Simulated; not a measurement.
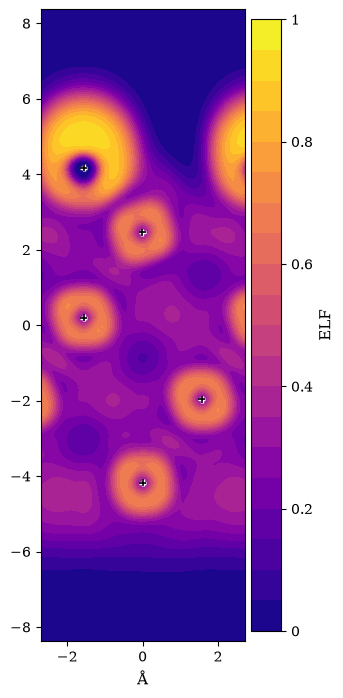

The electron localisation function on a plane through atoms (crosses mark nuclei in the plane).

Method: DFT PBE+D3(BJ), scalar-relativistic, plane waves, PAW.

Candidates:
A. Ir12S (slab), a = 4.70 Å, b = 4.70 Å, c = 25.65 Å, α = 90.00°, β = 90.00°, γ = 120.00°. Relaxed with some atoms or directions held in place (force components of up to 0.3 eV/Å remain); computed without spin polarisation.
B. ZrSe2, a = 3.74 Å, b = 3.74 Å, c = 6.03 Å, α = 90.00°, β = 90.00°, γ = 120.00°. Space group P-3m1; a generated structure, not necessarily the stable one.

Which candidate gave the map?

Candidate A: Ir12S on the (010) plane of the calculation cell, a cut from vacuum to vacuum, which holds Ir and S. Ir–S (2.31 Å): the ELF peaks at about 0.80 in the valence shell of S, 0.8 Å from its nucleus, and is about 0.45 at the midpoint.

Wall-clock times: PBE+D3(BJ) cell relaxation (3 atoms), 39 s on 2 threads of Arm Neoverse V2; PBE+D3(BJ) relaxation (13 atoms), 57 s on 4 threads of Intel Xeon Platinum 8488C (Sapphire Rapids). This isn't a like-for-like benchmark. The hosts were shared with other jobs. The program was a development build.
